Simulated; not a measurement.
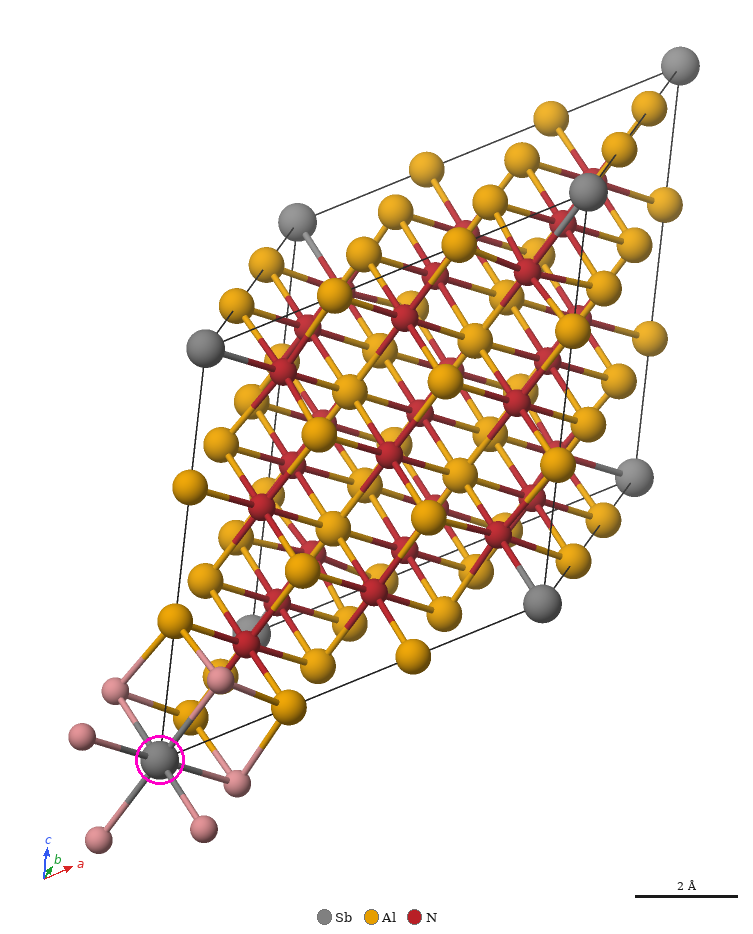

Figure: ball-and-stick view slightly off an axis. The simulation cell is outlined; an atom on or near a face, edge or corner is repeated at each equivalent position. The neighbours of the ringed atom that lie outside the box are added in fainter colours.

The box has a = 8.35 Å, b = 8.35 Å, c = 8.35 Å, α = 60.00°, β = 60.00°, γ = 60.00°.

Bond cut-offs: Al–N up to 2.45 Å, N–Sb up to 2.73 Å (cut-off distances).

The composition is Al26SbN27.

State the lattice type.

Answer. Face-centred cubic.

One atom is circled. What is it, and what surrounds it?

Answer. It is the only antimony atom in the cell, bonded to six N in an octahedral arrangement at about 2.1 Å.

How is Al coordinated?

Answer. Six N in a distorted octahedral arrangement at about 1.8 to 2.0 Å. Some metal-metal contacts may not be counted.

What kind of network do the bonds form?

Answer. The bonds build a three-dimensional framework.

It goes back to an entry, possibly a prediction, of the Crystallography Open Database, repeated into a supercell with a point defect put in. The atoms were relaxed in a fixed cell with DFT, PBE, plane-wave PAW, scalar-relativistic.

At this level of theory the cell isn't at rest (compressed, at 43 GPa), so its distances can differ from those at equilibrium, the more so the softer the solid.

The run behind this (54 atoms in its input) took 1.7 min (wall time) on one thread of Intel Xeon Platinum 8375C (Ice Lake). Command: `dft run input.yaml --threads 1 --pin off --max-ram 3072MiB --backend cpu --events-out ev --progress --plain --runs-dir out`. The host was shared with other jobs. The program was a development build.
